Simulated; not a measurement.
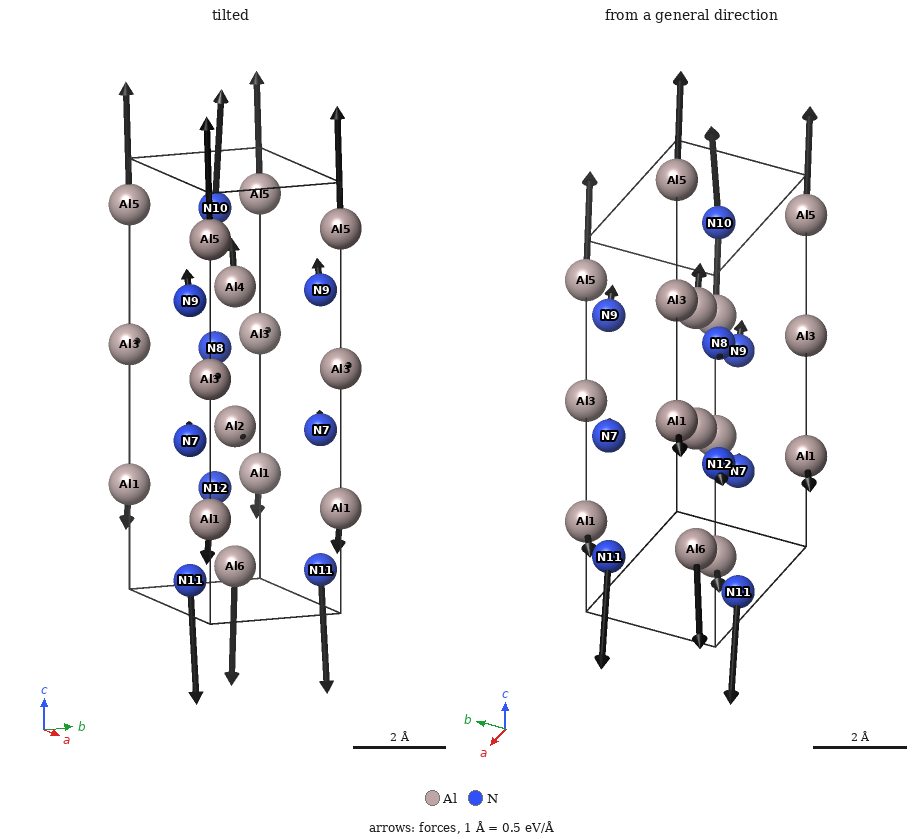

Spheres-only drawing of the structure, looking slightly off an axis and from a general direction. One simulation cell is framed, with atoms on its boundary repeated. The arrows are the computed forces on the atoms.

System: AlN. The numbers come from DFT PBE, scalar-relativistic, plane waves, PAW, using a kinetic-energy cutoff of 420 eV, the zone sampled with 5×7×3 points, Gaussian smearing of 0.05 eV, no spin polarisation.

### Could this be the end point of a relaxation?

No. The atoms still feel forces of up to about 1.2 eV/Å, far above a usual threshold of 0.01 to 0.03 eV/Å.

Provenance: a structure listed in the Materials Project. The crystal was then opened or pressed together across a cut. The program was used for an electronic-structure calculation on it.

The PBE single point behind this (12 atoms in its input) needed 4.4 s of wall time on 2 threads of Arm Neoverse V2, with a peak memory of 0.36 GiB. The host was shared, so the time is rough. The program was a development build.
